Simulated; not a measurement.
**Band-structure calculation of TiO2 (part 2 of 2)**

The same run, continued: TiO2 (Pbca, 24 atoms in the cell); DFT PBE+U, scalar-relativistic, plane waves, PAW, Ueff = 4 eV on Ti d, spin-polarised; cutoff 420 eV, 6×4×6 k-mesh, Gaussian smearing of 0.02 eV, collinear spins. The structure derives from an entry of the Crystallography Open Database.

Geometry of the input (Å; fractional positions):
```
5.1702  0.0000  0.0000
0.0000  9.2578  0.0000
0.0000  0.0000  5.5035
Ti 0.1380  0.1290  0.9081
Ti 0.6380  0.3710  0.0919
Ti 0.8620  0.6290  0.5919
Ti 0.3620  0.8710  0.4081
Ti 0.8620  0.8710  0.0919
Ti 0.3620  0.6290  0.9081
Ti 0.1380  0.3710  0.4081
Ti 0.6380  0.1290  0.5919
O  0.4641  0.2298  0.8918
O  0.9641  0.2702  0.1082
O  0.5359  0.7298  0.6082
O  0.0359  0.7702  0.3918
O  0.5359  0.7702  0.1082
O  0.0359  0.7298  0.8918
O  0.4641  0.2702  0.3918
O  0.9641  0.2298  0.6082
O  0.8170  0.0102  0.8517
O  0.3170  0.4898  0.1483
O  0.1830  0.5102  0.6483
O  0.6830  0.9898  0.3517
O  0.1830  0.9898  0.1483
O  0.6830  0.5102  0.8517
O  0.8170  0.4898  0.3517
O  0.3170  0.0102  0.6483
```

**Output, continued**
```
  k-point 0 ↑: bands = ["-49.2547", "-49.2458", "-49.2317", "-49.2274", "-49.2270", "-49.2240", "-49.2103", "-49.2088", "-25.6199", "-25.5920", "-25.5859", "-25.5796", "-25.5694", "-25.5200", "-25.5169", "-25.4842", "-25.4603", "-25.4479", "-25.4453", "-25.4406", "-25.4322", "-25.4195", "-25.4094", "-25.3927", "-25.3838", "-25.3773", "-25.3730", "-25.3448", "-25.3350", "-25.3344", "-25.3316", "-25.3292", "-9.5103", "-8.8276", "-8.7928", "-8.3242", "-8.1725", "-8.1483", "-8.1088", "-8.0866", "-8.0825", "-8.0397", "-7.9725", "-7.9385", "-7.8861", "-7.8542", "-7.8313", "-7.7644", "3.4930", "3.5280", "3.8121", "3.9752", "4.0294", "4.0578", "4.1872", "4.2559", "4.2672", "4.3697", "4.4076", "4.4600", "4.4725", "4.5438", "4.5969", "4.7528", "4.8989", "4.9127", "4.9353", "5.0679", "5.2384", "5.4169", "5.6007", "5.7189", "5.7716", "5.8213", "6.0843", "6.1927", "6.1995", "6.2632", "6.2785", "6.5377", "6.6274", "6.7827", "6.8711", "6.9922", "7.1209", "7.3130", "7.5149", "7.5324", "7.5906", "7.6216", "7.6267", "7.6761", "7.7822", "8.0905", "8.0973", "8.2675", "11.0782", "11.4265", "11.5119", "11.5802", "11.5823", "11.6116", "11.6738", "11.7000", "11.8290", "11.8812", "11.9458", "11.9837", "12.1007", "12.1854", "12.1926", "12.1977", "12.2572", "12.4105", "12.4636", "12.4901", "12.5455", "12.5623", "12.9206", "12.9913", "13.1512", "13.2648", "13.3033", "13.6973", "13.7521", "13.9871", "14.1399", "14.2811", "14.3996", "14.5486", "14.6304", "14.9513", "15.1612", "15.2021", "15.3016", "15.3720", "15.8142", "17.8441", "18.3629", "20.0297", "20.3434", "20.3483", "20.4243", "20.7749", "20.9974", "21.5307", "21.5404", "21.7236", "21.8424", "22.3640", "22.3766", "22.7931", "23.2275", "23.4498", "23.6427", "23.7214"]
  k-point 1 ↑: bands = ["-49.2535", "-49.2450", "-49.2338", "-49.2319", "-49.2244", "-49.2204", "-49.2109", "-49.2093", "-25.6184", "-25.5962", "-25.5872", "-25.5780", "-25.5660", "-25.5128", "-25.5126", "-25.4944", "-25.4564", "-25.4526", "-25.4482", "-25.4372", "-25.4306", "-25.4285", "-25.4127", "-25.3885", "-25.3847", "-25.3738", "-25.3723", "-25.3506", "-25.3333", "-25.3323", "-25.3301", "-25.3275", "-9.4443", "-8.8286", "-8.7991", "-8.3584", "-8.2908", "-8.1539", "-8.0939", "-8.0756", "-8.0642", "-7.9949", "-7.9870", "-7.9219", "-7.8786", "-7.8499", "-7.8424", "-7.7684", "3.5744", "3.5835", "3.7090", "3.9366", "4.0105", "4.0830", "4.1012", "4.2279", "4.3131", "4.4034", "4.4120", "4.4438", "4.5289", "4.6752", "4.7403", "4.7534", "4.8601", "4.9742", "5.0651", "5.1057", "5.3444", "5.4768", "5.5052", "5.6378", "5.6681", "5.7139", "6.0420", "6.0577", "6.2497", "6.3984", "6.4451", "6.5503", "6.5580", "6.9483", "6.9804", "7.0451", "7.1667", "7.2215", "7.2394", "7.3900", "7.4285", "7.4616", "7.5427", "7.7170", "7.7666", "7.9761", "8.0350", "8.1777", "11.2373", "11.4270", "11.5291", "11.5897", "11.6030", "11.6344", "11.6820", "11.6837", "11.8094", "11.8856", "11.9285", "12.0246", "12.0657", "12.0839", "12.1998", "12.2859", "12.3467", "12.3959", "12.4732", "12.5469", "12.5589", "12.6123", "12.7969", "12.9239", "13.2114", "13.3435", "13.5008", "13.5706", "13.6124", "14.1039", "14.2111", "14.2317", "14.3282", "14.5057", "14.7886", "14.8288", "15.0832", "15.1474", "15.2570", "15.3815", "16.0442", "18.0468", "18.5310", "19.8336", "20.1826", "20.2643", "20.4093", "20.5948", "21.4704", "21.5764", "21.5858", "21.6642", "21.9658", "22.4415", "22.5298", "22.8274", "23.2400", "23.2677", "23.4359", "23.8085"]
  k-point 2 ↑: bands = ["-49.2500", "-49.2428", "-49.2383", "-49.2368", "-49.2202", "-49.2165", "-49.2128", "-49.2109", "-25.6138", "-25.5969", "-25.5931", "-25.5902", "-25.5394", "-25.5121", "-25.5071", "-25.4945", "-25.4717", "-25.4548", "-25.4507", "-25.4472", "-25.4307", "-25.4195", "-25.4151", "-25.4022", "-25.3748", "-25.3724", "-25.3671", "-25.3586", "-25.3326", "-25.3310", "-25.3253", "-25.3244", "-9.2567", "-8.8288", "-8.8126", "-8.6576", "-8.2021", "-8.1634", "-8.1264", "-8.0453", "-8.0224", "-8.0025", "-7.9986", "-7.8967", "-7.8871", "-7.8541", "-7.8359", "-7.7859", "3.6550", "3.7100", "3.7874", "3.7938", "3.8813", "3.9539", "4.1612", "4.3276", "4.3963", "4.4093", "4.4534", "4.4908", "4.5138", "4.6183", "4.7732", "4.8911", "5.0720", "5.1090", "5.1958", "5.2501", "5.2849", "5.5527", "5.5633", "5.6066", "5.6636", "5.7911", "5.8984", "6.1351", "6.1883", "6.3643", "6.4181", "6.6694", "6.7429", "6.7803", "6.8713", "6.9211", "6.9993", "7.1659", "7.1934", "7.2637", "7.2653", "7.3615", "7.4584", "7.6486", "7.7000", "7.7181", "7.8710", "7.9520", "11.4425", "11.5149", "11.5441", "11.5586", "11.6214", "11.6617", "11.6813", "11.7676", "11.8163", "11.8761", "11.8969", "11.9199", "11.9610", "12.2097", "12.2505", "12.3007", "12.4149", "12.4256", "12.5136", "12.6128", "12.6243", "12.6297", "12.7896", "12.8753", "13.2245", "13.3827", "13.4361", "13.6108", "13.9363", "14.0151", "14.0159", "14.3440", "14.3833", "14.4545", "14.5677", "14.8102", "15.0092", "15.0810", "15.1338", "15.3706", "16.7236", "18.5591", "18.7535", "18.9522", "19.9432", "20.1822", "20.6137", "21.2234", "21.5386", "21.5430", "21.5434", "21.7544", "22.2428", "22.3458", "22.4418", "22.6958", "23.0951", "23.3573", "23.6055", "23.8723"]
  k-point 47 ↓: bands = ["-49.2367", "-49.2367", "-49.2367", "-49.2367", "-49.2181", "-49.2181", "-49.2181", "-49.2181", "-25.5971", "-25.5971", "-25.5971", "-25.5971", "-25.5411", "-25.5411", "-25.5411", "-25.5411", "-25.4431", "-25.4431", "-25.4431", "-25.4431", "-25.3905", "-25.3905", "-25.3905", "-25.3905", "-25.3772", "-25.3772", "-25.3772", "-25.3772", "-25.3350", "-25.3350", "-25.3350", "-25.3350", "-8.6506", "-8.6506", "-8.6506", "-8.6506", "-8.2830", "-8.2830", "-8.2830", "-8.2830", "-8.0103", "-8.0103", "-8.0103", "-8.0103", "-7.9254", "-7.9254", "-7.9254", "-7.9254", "3.8360", "3.8360", "3.8360", "3.8360", "3.9311", "3.9311", "3.9311", "3.9311", "4.5794", "4.5794", "4.5794", "4.5794", "4.6296", "4.6296", "4.6296", "4.6296", "5.3295", "5.3295", "5.3295", "5.3295", "5.5636", "5.5636", "5.5636", "5.5636", "5.9254", "5.9254", "5.9254", "5.9254", "6.4318", "6.4318", "6.4318", "6.4318", "6.7572", "6.7572", "6.7572", "6.7572", "6.9040", "6.9040", "6.9040", "6.9040", "7.3013", "7.3013", "7.3013", "7.3013", "7.7495", "7.7495", "7.7495", "7.7495", "11.5713", "11.5713", "11.5713", "11.5713", "11.7181", "11.7181", "11.7181", "11.7181", "11.9355", "11.9355", "11.9355", "11.9355", "12.2599", "12.2599", "12.2599", "12.2599", "12.5704", "12.5704", "12.5704", "12.5704", "12.6208", "12.6208", "12.6208", "12.6208", "13.5536", "13.5536", "13.5536", "13.5536", "13.8867", "13.8867", "13.8867", "13.8867", "14.6127", "14.6127", "14.6127", "14.6127", "14.9455", "14.9455", "14.9455", "14.9455", "19.1233", "19.1233", "19.1233", "19.1233", "19.5425", "19.5425", "19.5425", "19.5425", "22.0514", "22.0514", "22.0514", "22.0514", "22.0519", "22.0519", "22.0519", "22.0519", "23.7478", "23.7478", "23.7478", "23.7478"]
Occupation matrices written to [file]
--- Löwdin populations: 24 sites ---
  site symbol       q [e]    m [muB]
     0     Ti     10.4908     0.0000
     1     Ti     10.4908     0.0000
     2     Ti     10.4908     0.0000
     3     Ti     10.4908     0.0000
     4     Ti     10.4908     0.0000
     5     Ti     10.4908     0.0000
     6     Ti     10.4908     0.0000
     7     Ti     10.4908     0.0000
     8      O      6.7319     0.0000
     9      O      6.7319     0.0000
    10      O      6.7319     0.0000
    11      O      6.7319     0.0000
    12      O      6.7319     0.0000
    13      O      6.7319     0.0000
    14      O      6.7319     0.0000
    15      O      6.7319     0.0000
    16      O      6.6846    -0.0000
    17      O      6.6846    -0.0000
    18      O      6.6846    -0.0000
    19      O      6.6846    -0.0000
    20      O      6.6846    -0.0000
    21      O      6.6846    -0.0000
    22      O      6.6846    -0.0000
    23      O      6.6846    -0.0000
  spilling = 0.003862 (of n_electrons = 192.000000)
```

**File populations.tsv**
```
# site	symbol	l	j	q_up	q_dn
# orbitals = lowdin
# n_electrons = 192.000000
# spilling = 0.003862
# projection_atom_Ti: [Ne] 3s2 3p6 3d2 4s2
# projection_atom_O: [He] 2s2 2p4
0	Ti	0_3S	-	0.965329	0.965329
0	Ti	0_4S	-	0.225707	0.225707
0	Ti	1_3P	-	2.993103	2.993103
0	Ti	2_3D	-	1.061283	1.061282
1	Ti	0_3S	-	0.965329	0.965329
1	Ti	0_4S	-	0.225707	0.225707
1	Ti	1_3P	-	2.993103	2.993103
1	Ti	2_3D	-	1.061283	1.061282
2	Ti	0_3S	-	0.965329	0.965329
2	Ti	0_4S	-	0.225707	0.225707
2	Ti	1_3P	-	2.993103	2.993103
2	Ti	2_3D	-	1.061283	1.061282
3	Ti	0_3S	-	0.965329	0.965329
3	Ti	0_4S	-	0.225707	0.225707
3	Ti	1_3P	-	2.993103	2.993103
3	Ti	2_3D	-	1.061283	1.061282
4	Ti	0_3S	-	0.965329	0.965329
4	Ti	0_4S	-	0.225707	0.225707
4	Ti	1_3P	-	2.993103	2.993103
4	Ti	2_3D	-	1.061283	1.061282
5	Ti	0_3S	-	0.965329	0.965329
5	Ti	0_4S	-	0.225707	0.225707
5	Ti	1_3P	-	2.993103	2.993103
5	Ti	2_3D	-	1.061283	1.061282
6	Ti	0_3S	-	0.965329	0.965329
6	Ti	0_4S	-	0.225707	0.225707
6	Ti	1_3P	-	2.993103	2.993103
6	Ti	2_3D	-	1.061283	1.061282
7	Ti	0_3S	-	0.965329	0.965329
7	Ti	0_4S	-	0.225707	0.225707
7	Ti	1_3P	-	2.993103	2.993103
7	Ti	2_3D	-	1.061283	1.061282
8	O	0_2S	-	0.881089	0.881089
8	O	1_2P	-	2.484861	2.484861
9	O	0_2S	-	0.881089	0.881089
9	O	1_2P	-	2.484861	2.484861
10	O	0_2S	-	0.881089	0.881089
10	O	1_2P	-	2.484861	2.484861
11	O	0_2S	-	0.881089	0.881089
11	O	1_2P	-	2.484861	2.484861
12	O	0_2S	-	0.881089	0.881089
12	O	1_2P	-	2.484861	2.484861
13	O	0_2S	-	0.881089	0.881089
13	O	1_2P	-	2.484861	2.484861
14	O	0_2S	-	0.881089	0.881089
14	O	1_2P	-	2.484861	2.484861
15	O	0_2S	-	0.881089	0.881089
15	O	1_2P	-	2.484861	2.484861
16	O	0_2S	-	0.879884	0.879884
16	O	1_2P	-	2.462397	2.462398
17	O	0_2S	-	0.879884	0.879884
17	O	1_2P	-	2.462397	2.462398
18	O	0_2S	-	0.879884	0.879884
18	O	1_2P	-	2.462397	2.462398
19	O	0_2S	-	0.879884	0.879884
19	O	1_2P	-	2.462397	2.462398
20	O	0_2S	-	0.879884	0.879884
20	O	1_2P	-	2.462397	2.462398
21	O	0_2S	-	0.879884	0.879884
21	O	1_2P	-	2.462397	2.462398
22	O	0_2S	-	0.879884	0.879884
22	O	1_2P	-	2.462397	2.462398
23	O	0_2S	-	0.879884	0.879884
23	O	1_2P	-	2.462397	2.462398
```

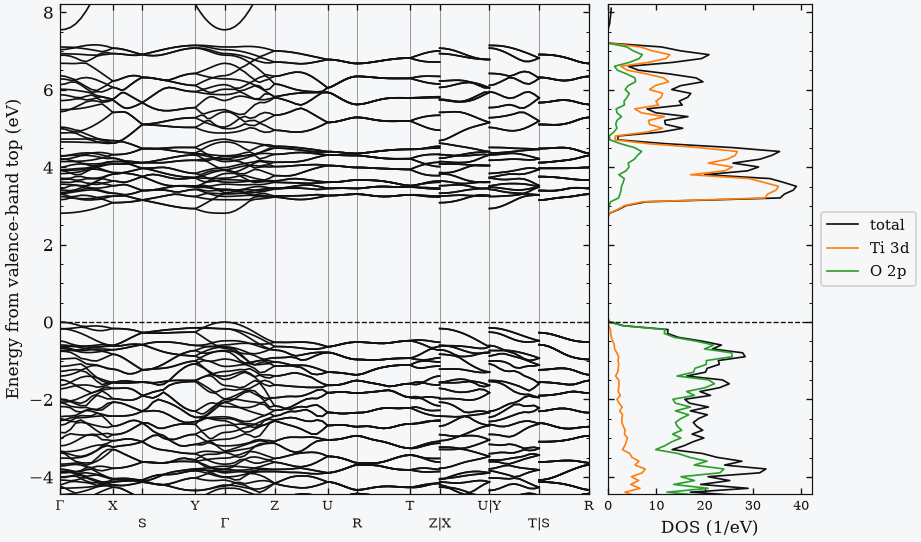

Fig. 1: Band structure along Γ–X–S–Y–Γ–Z–U–R–T–Z|X–U|Y–T|S–R and density of states (projected on Löwdin-orthogonalised atomic shells), with energies from the valence-band top. There is a gap of 2.81 eV on this path, direct, at Γ.

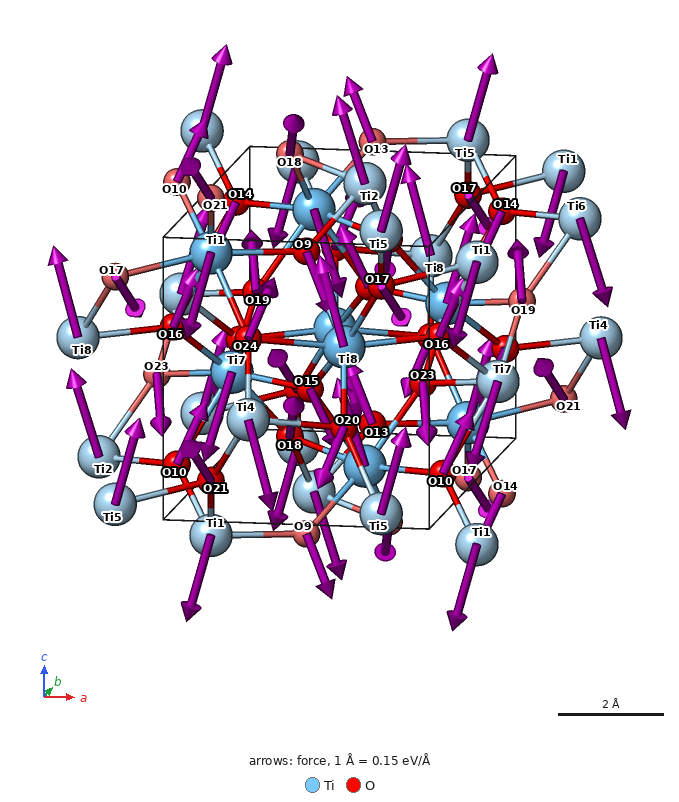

Fig. 2: Forces on the atoms as pink arrows (ball-and-stick view of the cell of the calculation, seen slightly off an axis; neighbours outside the cell are drawn fainter; atoms are numbered from 1 in the order of the input). The largest act on all 8 Ti atoms (0.27 eV/Å); O17, O18, O19, O20, O21, O22 and 2 more (0.23 eV/Å); O9, O10, O11, O12, O13, O14 and 2 more (0.20 eV/Å). The geometry is not a stationary point of this energy.

**Results in brief**

```csv
quantity,value
outcome,converged
space group (tolerance 0.01 Å),Pbca (61)
electrons treated,192
free energy,−29082.9571 eV
Fermi energy,9.673 eV
gap on the k-point mesh,2.81 eV
gap on the band path,2.81 eV
net moment of the cell,0.00 μB
integrated absolute moment,0.00 μB
pressure,3.29 GPa
largest force (length of the vector),0.275 eV/Å
hardware,"4 threads of Intel Xeon @ 2.50GHz (Skylake/Cascade Lake), 189 GiB of memory available, shared host"
wall time,10 min (CPU time 40 min)
peak memory,6.4 GiB
```

**Notes**

The electronic state found may not be the lowest one. The program warns: starting moments were lost or changed.
